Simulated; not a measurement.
System: Zn17CoO18 (cell charge +1, with a compensating background) (cell with a defect).

The calculation's input:

```
crystal:
  lattice:
    - [-4.9190861691, -2.8400357239, 5.2932331742]
    - [4.9190861691, -2.8400357239, 5.2932331742]
    - [1.0e-10, 5.6800714478, 5.2932331742]
  atoms:
    - { symbol: Co, position: [0.6109781899, 0.610974652, 0.2777228861], spin: 2.0 }
    - { symbol: Zn, position: [0.6103716008, 0.277600033, 0.6142693009] }
    - { symbol: Zn, position: [0.2775175447, 0.9473257604, 0.277210421] }
    - { symbol: Zn, position: [0.9473036348, 0.2775224718, 0.2772116546] }
    - { symbol: Zn, position: [0.2776003556, 0.6103760253, 0.6142669399] }
    - { symbol: Zn, position: [0.6103544548, 0.9475114631, 0.9442689669] }
    - { symbol: Zn, position: [0.2774920044, 0.2775095133, 0.9443608559] }
    - { symbol: Zn, position: [0.9456810827, 0.9456973326, 0.6124813236] }
    - { symbol: Zn, position: [0.9474868919, 0.6103676627, 0.9442860939] }
    - { symbol: Zn, position: [0.5541344601, 0.2218884361, 0.2209004033] }
    - { symbol: Zn, position: [0.5535342337, 0.8899455648, 0.5565722303] }
    - { symbol: Zn, position: [0.2218813673, 0.5541852392, 0.2209070223] }
    - { symbol: Zn, position: [0.8899335996, 0.8899557284, 0.2201078079] }
    - { symbol: Zn, position: [0.2222761576, 0.2222840889, 0.5564780748] }
    - { symbol: Zn, position: [0.5542312693, 0.5542530204, 0.8887128681] }
    - { symbol: Zn, position: [0.2223170359, 0.8897726922, 0.8889985487] }
    - { symbol: Zn, position: [0.8899306893, 0.5535660613, 0.5565919607] }
    - { symbol: Zn, position: [0.8897317262, 0.2223285873, 0.8890025342] }
    - { symbol: O, position: [0.7314487445, 0.7314644695, 0.3980750011] }
    - { symbol: O, position: [0.7373312924, 0.4052302984, 0.7378786307] }
    - { symbol: O, position: [0.4050606488, 0.0710873984, 0.4040512027] }
    - { symbol: O, position: [0.0710721744, 0.405084258, 0.4040419647] }
    - { symbol: O, position: [0.4052168259, 0.7373487369, 0.7378734506] }
    - { symbol: O, position: [0.7373066102, 0.071151715, 0.0718165715] }
    - { symbol: O, position: [0.4044062664, 0.4044312444, 0.071089938] }
    - { symbol: O, position: [0.0711942268, 0.0712179538, 0.7379512849] }
    - { symbol: O, position: [0.0711308429, 0.7373259396, 0.0718185913] }
    - { symbol: O, position: [0.6791650632, 0.36003, 0.3462198457] }
    - { symbol: O, position: [0.6820621656, 0.0144253989, 0.68112874] }
    - { symbol: O, position: [0.3600225076, 0.6791691615, 0.3462042019] }
    - { symbol: O, position: [0.0143515105, 0.0143527255, 0.3488159282] }
    - { symbol: O, position: [0.3491134964, 0.3491130682, 0.6815985456] }
    - { symbol: O, position: [0.6794969106, 0.6795346133, 0.026868257] }
    - { symbol: O, position: [0.3491027162, 0.0147517525, 0.0159908693] }
    - { symbol: O, position: [0.0144307925, 0.6820764379, 0.6811418221] }
    - { symbol: O, position: [0.0147266546, 0.3491103923, 0.0159902048] }
  host:
    lattice:
      - [3.2793907794, 0.0, 0.0]
      - [-1.6396953897, 2.8400357239, 0.0]
      - [0.0, 0.0, 5.2932331742]
    atoms:
      - { symbol: Zn, position: [0.6666666667, 0.3333333333, 0.5006044116] }
      - { symbol: Zn, position: [0.3333333333, 0.6666666667, 0.0006044116] }
      - { symbol: O, position: [0.6666666667, 0.3333333333, 0.8797055884] }
      - { symbol: O, position: [0.3333333333, 0.6666666667, 0.3797055884] }
total_charge: 1
basis:
  ecutwfc: 420
  xc_grid: 2
kpoints:
  mp_grid: { grid: [2, 2, 2], shift: [0.5, 0.5, 0.5] }
hamiltonian:
  xc: pbe
scf:
  occupations: { method: gaussian, width: 0.01 }
output:
  forces: true
  stress: false
  eigenvalues: true
  populations: true
  charged_corrections:
    defect_position: [0.61131258, 0.61131258, 0.27797925]
    epsilon: [[10.5528, 0.0, 0.0], [0.0, 10.5528, 0.0], [0.0, 0.0, 11.5878]]
  write_density: true
  write_potential: true
  elf: true
  volumetric_format: npy
magnetization:
  spin_polarized: true
relax:
  adjacent_minimum: "off"
  f_tol: 0.025
  max_steps: 45
```

Launched as:

```sh
dft run input.yaml --threads 4 --pin off --max-ram 10240MiB --backend cpu --events-out ev --progress --plain --runs-dir out
```

Spin-polarised.

Level of theory: DFT PBE, scalar-relativistic, plane waves, PAW.

Question: What will maps of the valence pseudo-density, electron localisation function and spin density show?

Answer: Co–O (1.91 Å): the density is about 0.75 e/Å³ at the midpoint; the ELF peaks at about 0.85 in the valence shell of O, 0.6 Å from its nucleus, and is about 0.20 at the midpoint; no shared electron pair shows on this line.
Zn–O (2.01 Å): the density is about 0.55 e/Å³ at the midpoint; the ELF peaks at about 0.85 in the valence shell of O, 0.6 Å from its nucleus, and is about 0.25 at the midpoint; no localised pair shows between them.
Zn–O (2.05 Å): the density is about 0.5 e/Å³ at the midpoint; the ELF peaks at about 0.85 in the valence shell of O, 0.6 Å from its nucleus, and is about 0.20 at the midpoint: no shared electron pair shows on this line.
The largest spin moments sit on Co: +2.7 μB in one cell of 36 atoms, with smaller moments on other sites: O (up to +0.18 μB): a single local moment. The cell of the calculation (36 atoms) carries 4.0 μB of net spin moment.

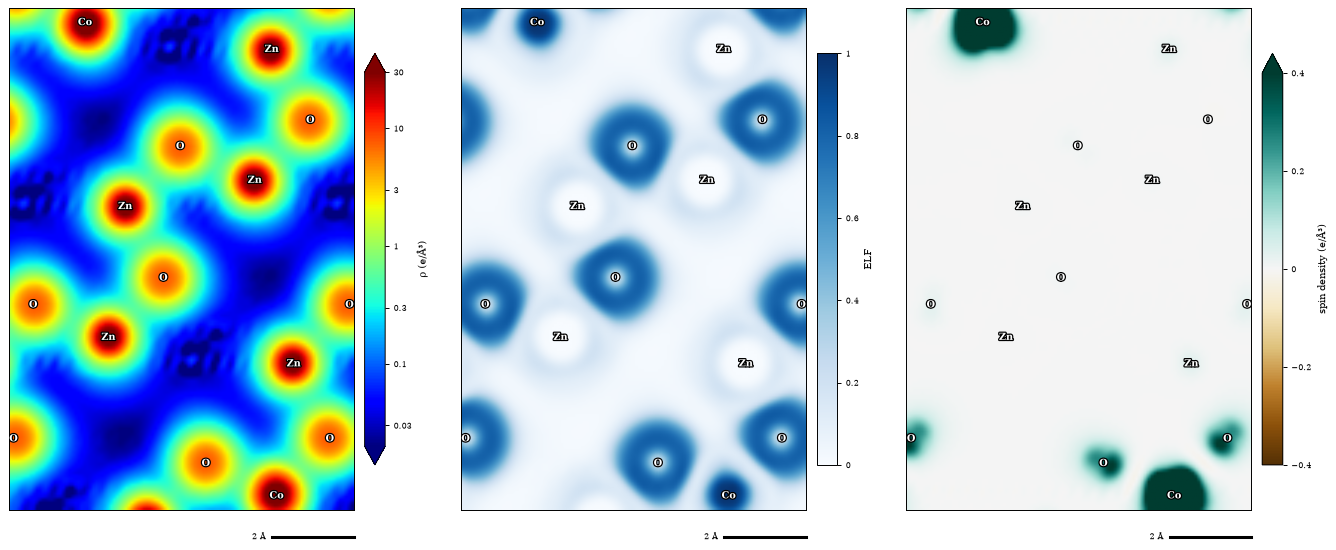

Computed valence pseudo-density, electron localisation function and spin density on the (011̄) plane of the calculation cell, in this order. 

Core electrons are frozen (PAW), and the valence fields are smoothed inside the atomic spheres.

Time and hardware: the PBE relaxation behind this (36 atoms in its input) took 69 s of wall time on 4 threads of Intel Xeon 6975P-C (Granite Rapids), with a peak memory of 2.2 GiB. The machine was shared with other jobs. The program was a development build.
